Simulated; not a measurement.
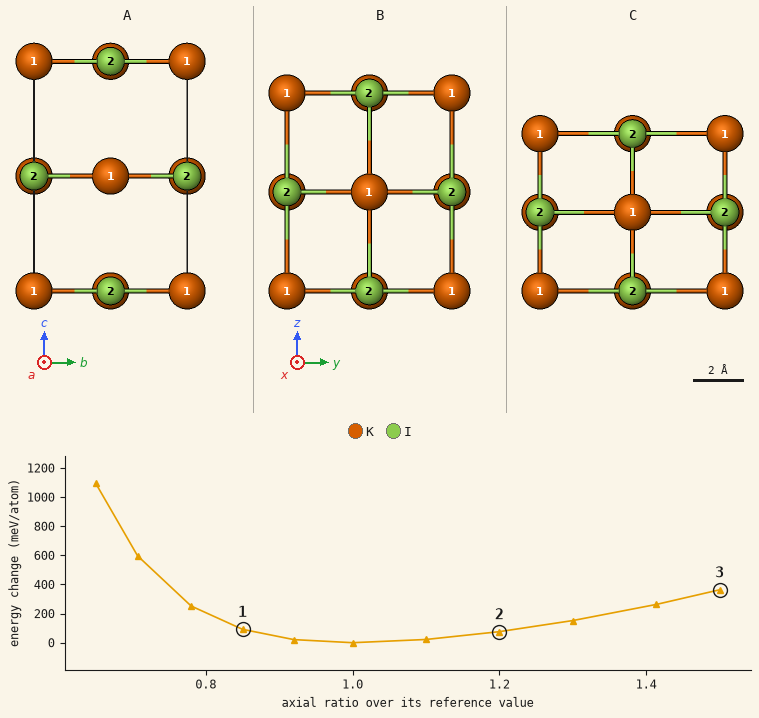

Solid KI (Fm-3m): the ratio of the cell's length along z to its lengths across, counted as 1 for the reference, is changed at fixed volume (a tetragonal or Bain path), with the atoms kept at their fractional coordinates. x, y and z are the Cartesian axes of the input. The frames are shuffled; the numbered points of the plot belong to them. Style: ball-and-stick. Shown: the conventional cell (4 times the calculation's cell), along the a axis. Lengths and directions refer to the drawn axes.

These are results of DFT r2SCAN, scalar-relativistic, plane waves, PAW, not measurements. Set-up: plane-wave cutoff 500 eV; k-point mesh 6 × 6 × 6; occupations gaussian; smearing width 0.05 eV; no spin polarisation. Energies (free energies at the smearing named) are counted from the cell as listed in its source, which wasn't relaxed.

Q: Which frame belongs to which numbered point?

A: Point 1 is frame C (the relative ratio 0.85, 92 meV/atom); 2 is frame B (the relative ratio 1.20, 76 meV/atom); 3 is frame A (the relative ratio 1.50, 363 meV/atom). Of the computed points the lowest is at the relative ratio 1.00, 0 meV/atom. The end points stand at 1095 meV/atom (0.65) and 363 meV/atom (1.50). The distortion takes the space group from Fm-3m to I4/mmm. At the relative ratio 1.50 the cell of the drawing goes a 7.049 → 6.158 Å, b 7.049 → 6.158 Å, c 7.049 → 9.237 Å.

Time and hardware: 10 of the runs behind this (r2SCAN single point; inputs of 2 atoms) took 6.5 to 9.9 s of wall time each (median 9.2 s), on one thread of Arm Neoverse V1. Launch command: `dft run input.yaml --threads 1 --pin off --max-ram 2560MiB --backend cpu --events-out ev --progress --plain --runs-dir out`. The hosts were shared, and the program was a development build.
